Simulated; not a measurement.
**Band-structure calculation of Al$_{2}$Cu**

Al$_{2}$Cu (Fm-3m, 3 atoms in the cell), computed with DFT PBEsol, scalar-relativistic, plane waves, PAW, no spin polarisation.

The structure derives from a Materials Project entry. Figures and captions count atoms from 1; the log counts them from 0 in places.

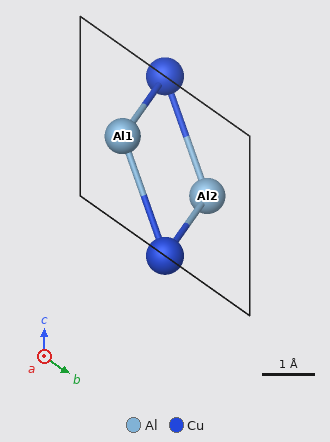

Fig. 1: The input geometry (ball-and-stick view of the cell of the calculation, along the a axis; atoms are numbered from 1 in the order of the input). Near neighbours in the crystal (not all of them lie inside the picture): Al has 4 Cu at 2.48 Å; Cu has 8 Al at 2.48 Å.

**Results in brief**

| quantity | value |
| --- | --- |
| outcome | converged |
| space group (tolerance 0.01 Å) | Fm-3m (225) |
| electrons treated | 25 |
| free energy | −7638.4167 eV |
| Fermi energy | 9.368 eV |
| gap on the k-point mesh | none (metallic) |
| pressure | 0.00 GPa |
| largest force (length of the vector) | under 0.001 eV/Å |
| hardware | 1 thread of Intel Xeon (Sapphire Rapids), 32 GiB of memory available, shared host |
| wall time | 53 s |
| peak memory | 0.69 GiB |

**The input**
```yaml
crystal:
  lattice:
    - [-2.0246315492, 2.0246315492, 2.8630136607]
    - [2.0246315492, -2.0246315492, 2.8630136607]
    - [2.0246315492, 2.0246315492, -2.8630136607]
  atoms:
    - { symbol: Al, position: [0.75, 0.25, 0.5] }
    - { symbol: Al, position: [0.25, 0.75, 0.5] }
    - { symbol: Cu, position: [0.5, 0.5, 0.0] }
basis:
  ecutwfc: 420
kpoints:
  mp_grid: { grid: [14, 14, 14] }
  band_path:
    path:
      - [[0.0, 0.0, 0.0], [0.50001442, -0.50001442, 0.0], [0.62500721, -0.37502163, 1.082e-05]]
      - [[0.37501082, -0.37501082, 0.37501082], [0.0, 0.0, 0.0], [0.49999279, -2.163e-05, 2.163e-05], [0.50001442, -0.50001442, 0.25000721], [0.50001442, -0.50001442, 0.0]]
    npoints: 14
hamiltonian:
  xc: pbesol
scf:
  occupations: { method: gaussian, width: 0.1 }
  n_extra_bands: 7
output:
  forces: true
  stress: true
  eigenvalues: true
  populations: true
  dos: { projected: true, de: 0.02, nscf_kmesh: { grid: [21, 21, 21] } }
  bader: true
  write_density: true
  write_potential: true
  elf: true
  volumetric_format: npy
```

Run as:
```bash
dft run input.yaml --threads 1 --pin off --max-ram 2560MiB --backend cpu --events-out ev --progress --plain --runs-dir out
```

**Log**
```
scf.n_extra_bands = 7 over 13 filled bands (N_el = 25.0): the run solves 20 bands
Engine: dft, x86_64-unknown-linux-gnu
Pseudopotentials: kind: paw
Pseudopotential: Al, paw, valence charge 3, recommended cutoff 420 eV (normal), Al.paw
Pseudopotential: Cu, paw, valence charge 19, recommended cutoff 420 eV (normal), Cu.paw
Functional definition: PBEsol
  exchange = pbesol_x
  correlation = pbesol_c
Crystal: 3 atoms, lattice volume = 46.943 Å³
Basis set: ecut = 420 eV, 941 PW (Γ), exchange–correlation on 60×60×60 points (8 copies of the dense FFT grid, shifted against one another)
Bands: 20, of which v1, the nominal top of the filled ones, is band 13 counted from 1 (12 counted from 0)
Symmetry: 16 space group operations
Space group: I4/mmm (ITA 139), of the structure as read, at distance tolerance 3.6e-5 Å
k-points: 244 of 2744
Non-local potential: Al, projectors of the file, l = 0: 2, l = 1: 2, l = 2: 1
Non-local potential: Cu, projectors of the file, l = 0: 3, l = 1: 2, l = 2: 3, l = 3: 1
PAW form: soft (Blöchl's): semilocal exchange-correlation on the pseudo side does not see the compensation charge
PAW frozen core: Al, regenerated for the run's functional, and the local potential with it (the file was generated under x = pbe(κ = 0.804, μ = 0.2195149727645171), c = pbe(β = 0.06672455060314922))
PAW frozen core: Cu, regenerated for the run's functional, and the local potential with it (the file was generated under x = pbe(κ = 0.804, μ = 0.2195149727645171), c = pbe(β = 0.06672455060314922))
PAW one-centre angular grid: Al, 110 points (default); XC on 64 Gauss nodes
PAW one-centre angular grid: Cu, 590 points (default); XC on 64 Gauss nodes
Initial density: superposition of atomic densities (neutral atoms: chi_scale 0, normalization atom), corrected by the library's trained network
Initial wavefunctions: pseudopotential atomic-orbital guess
Functional: x = pbesol(κ = 0.804, μ = 0.12345679012345678), c = pbesol(β = 0.046)
SCF iter   1: F=—  HF=-7638.420072 eV  |F-HF|=—  |Δ(HF+E_count)|=         —  Δρ=8.38e-3  dr2=1.82e-2  ethr=1.77e-3  ⟨swp⟩=5.4  Hψ=24209  notcnv=0  defer=9
preconditioner: auto → Kerker (q_TF=auto, 2.456 Å⁻¹)  [metal: Δε(μ)=0.052 eV  Ē_g=10.390 eV  σ=0.100 eV  W_gap=0.28  n_scr=14 (ndim 8)  ℏωp=22.3 eV  f_vac=0.002  D(μ)=1.02/eV (n_scr^D=8)]
SCF iter   2: F=—  HF=-7638.416672 eV  |F-HF|=—  |Δ(HF+E_count)|=   3.40e-3  Δρ=1.17e-3  dr2=7.27e-4  ethr=7.28e-5  ⟨swp⟩=2.0  Hψ=9036  notcnv=0  defer=35
SCF iter   3: F=—  HF=-7638.416633 eV  |F-HF|=—  |Δ(HF+E_count)|=   3.92e-5  Δρ=1.04e-3  dr2=5.13e-4  ethr=2.91e-6  ⟨swp⟩=2.3  Hψ=5602  notcnv=0  defer=35
SCF iter   4: F=—  HF=-7638.416675 eV  |F-HF|=—  |Δ(HF+E_count)|=   4.23e-5  Δρ=4.83e-4  dr2=1.34e-4  ethr=2.05e-6  ⟨swp⟩=1.0  Hψ=4367  notcnv=0  defer=35
SCF iter   5: F=—  HF=-7638.416691 eV  |F-HF|=—  |Δ(HF+E_count)|=   1.53e-5  Δρ=1.14e-4  dr2=8.21e-6  ethr=5.36e-7  ⟨swp⟩=1.0  Hψ=4367  notcnv=0  defer=35
SCF iter   6: F=—  HF=-7638.416678 eV  |F-HF|=—  |Δ(HF+E_count)|=   1.24e-5  Δρ=2.98e-5  dr2=5.61e-7  ethr=3.28e-8  ⟨swp⟩=2.1  Hψ=6380  notcnv=0  defer=35
SCF iter   7: F=-7638.416678 eV  HF=-7638.416678 eV  |F-HF|=2.11e-8  |Δ(HF+E_count)|=   1.59e-7  Δρ=4.91e-6  dr2=1.41e-8  ethr=4.00e-10  ⟨swp⟩=10.9  Hψ=30560  notcnv=0
SCF 1 converged in 7 iterations: F = -7638.416678 eV  dr2 = 1.41e-8
  greatest PAW one-centre occupation: 1.000 electrons in one spin orbital (limit 2), on the Cu atom at site 2 (counted from 0), in its partial waves of l = 0
NSCF: frozen V_eff on 86 k-points
NSCF: frozen V_eff on 726 k-points
SCF converged after 7 iterations
Free energy (F): -7638.416678 eV
Harris-Foulkes:  -7638.416678 eV  (|F-HF|=2.11e-8)
Internal energy: -7638.411580 eV  (E = F + TS)
E sigma→0 (E₀):  -7638.414129 eV
Entropy (-TS):   -0.005098 eV (-1.699 meV/atom)
Fermi energy:    9.368439 eV
--- Per-component energies (eV) ---
  E_band       = -491.091843
  E_kinetic    = 346.905385
  E_local      = -5881.516214  (includes V_loc(G=0)·N_el)
  E_nonlocal   = 403.690698
  E_hartree    = 2629.843811
  E_xc         = -169.333782
  E_vxc        = -175.746317  (∫ρ·V_xc dr)
  E_paw        = -2528.909334  (= ΣΔE_a)
  E_vpaw       = -444.122639  (= ΣTr[D̂ρ^β])
  E_aug_tail   = 0.000228  (compensation charges beyond the density's cutoff)
  E_ewald      = -2439.336853
  E_core_change = 0.244480  (= ΣΔE_core)
  E_smearing   = -0.005098  (= −TS)
  E_closure    = -0.000000  (closes the sum)
  Σ components = -7638.416678   (vs F -7638.416678, Δ=0.00e0)
--- Forces (eV/Å), atoms counted from 1 ---
  atom   1  Al    -0.00000000    -0.00000000     0.00000000
  atom   2  Al     0.00000000     0.00000000    -0.00000000
  atom   3  Cu     0.00000000    -0.00000000     0.00000000
  max |Σ_I F_I| component: 3.47e-18 eV/Å
--- Stress (GPa, compression-positive) ---
       -0.003149      -0.000000      -0.000000
       -0.000000      -0.003149       0.000000
       -0.000000       0.000000       0.005053
  P = ⅓ Tr σ = -0.0004 GPa (-0.004 kbar)
--- Band table (eV; the first three rows and the last of 244) ---
  k-point 0: bands = ["-104.2079", "-61.7062", "-61.7062", "-61.7061", "-0.9476", "4.7704", "4.7705", "4.7705", "5.3500", "5.3501", "12.2422", "12.2422", "12.2429", "12.3568", "12.3577", "12.3577", "13.7435", "16.3826", "16.3826", "16.3854"]
  k-point 1: bands = ["-104.2078", "-61.7062", "-61.7062", "-61.7061", "-0.8554", "4.7422", "4.7847", "4.7848", "5.3331", "5.3583", "11.1337", "11.1344", "11.8750", "11.9029", "13.5932", "13.5941", "14.3711", "14.8509", "16.4917", "16.4945"]
  k-point 2: bands = ["-104.2078", "-61.7062", "-61.7062", "-61.7061", "-0.5795", "4.6623", "4.8282", "4.8283", "5.2825", "5.3811", "10.1056", "10.1063", "10.9276", "11.2427", "13.3478", "14.9812", "14.9823", "15.5421", "16.8410", "16.8436"]
  k-point 243: bands = ["-104.2078", "-61.7063", "-61.7062", "-61.7062", "3.1859", "3.4510", "4.1894", "5.2856", "5.2856", "5.5156", "5.6130", "7.3583", "7.3583", "9.7952", "10.8695", "18.3805", "20.1016", "20.1016", "20.5738", "20.5738"]
--- Löwdin populations: 3 sites ---
  site symbol       q [e]
     0     Al      3.2327
     1     Al      3.2327
     2     Cu     18.3551
  spilling = 0.007185 (of n_electrons = 25.000000)
--- Bader charges: 3 sites ---
  site symbol  charge [e]  shift [e]
     0     Al      1.3997     0.0030
     1     Al      1.3997     0.0030
     2     Cu     -2.7994     0.0059
  estimated error of the sums over rays = 2.2e-4 e
```

**File bader_charges.tsv**
```
# site	symbol	x_ang	y_ang	z_ang	partial_charge_e	electrons	volume_ang3	relative_density_drop	shared_charge_e	partial_wave_shift_e
# quadrature_error_electrons = 2.2e-4
0	Al	0.0000	2.0246	1.4315	1.39970	11.60030	10.09	-	1.39970	0.00297
1	Al	2.0246	0.0000	1.4315	1.39971	11.60029	10.09	-	1.39971	0.00297
2	Cu	0.0000	0.0000	2.8630	-2.79941	31.79941	26.77	-	-2.79941	0.00595
```

**File populations.tsv**
```
# site	symbol	l	j	q
# orbitals = lowdin
# n_electrons = 25.000000
# spilling = 0.007185
0	Al	0_3S	-	0.951923
0	Al	1_3P	-	2.280738
1	Al	0_3S	-	0.951923
1	Al	1_3P	-	2.280738
2	Cu	0_3S	-	1.981667
2	Cu	0_4S	-	0.689746
2	Cu	1_3P	-	5.995924
2	Cu	2_3D	-	9.687714
```

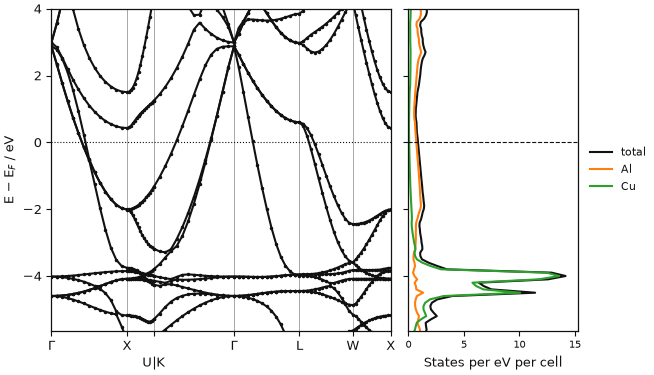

Fig. 2: Band structure along Γ–X–U|K–Γ–L–W–X and density of states (projected on Löwdin-orthogonalised atomic shells), with energies from the Fermi level. Bands cross the Fermi level: a metal at this level of theory.

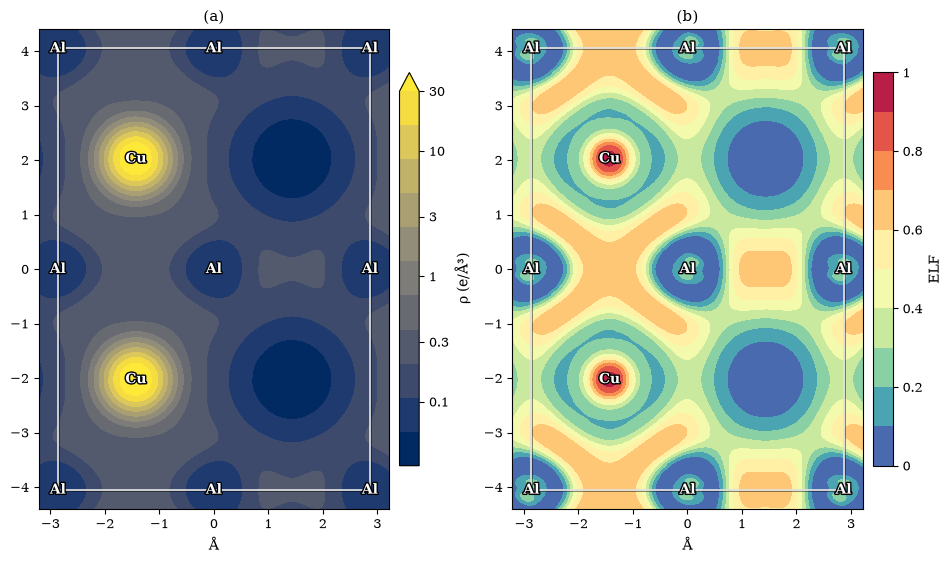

Fig. 3: (a) valence charge density (pseudo); (b) ELF on the (11̄0) plane of the conventional cell. Al–Cu (2.48 Å): ρ at the midpoint is about 0.32 e/Å³; the ELF peaks at about 0.70 between the atoms. Away from the nuclei the density in this plane falls to 0.03 e/Å³ at its lowest. The strong features right at Cu lie inside the PAW spheres (semicore, d or f shells) and say nothing about bonding. The fields are those of the smooth PAW valence density.

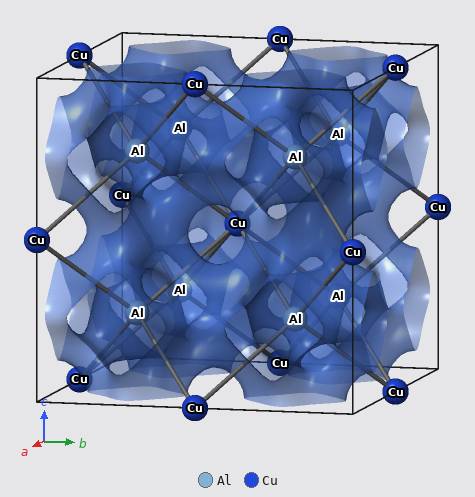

Fig. 4: Isosurface of the electron localisation function at 0.45 (blue), seen slightly off an axis. Only the valence region is drawn (cores and ρ < 0.01 e/Å³ removed). Sticks mark near contacts. The outline is the cell set on symmetry axes. Along the contacts the grid gives the following. Al–Cu (2.48 Å): the ELF peaks at about 0.70 between the atoms.
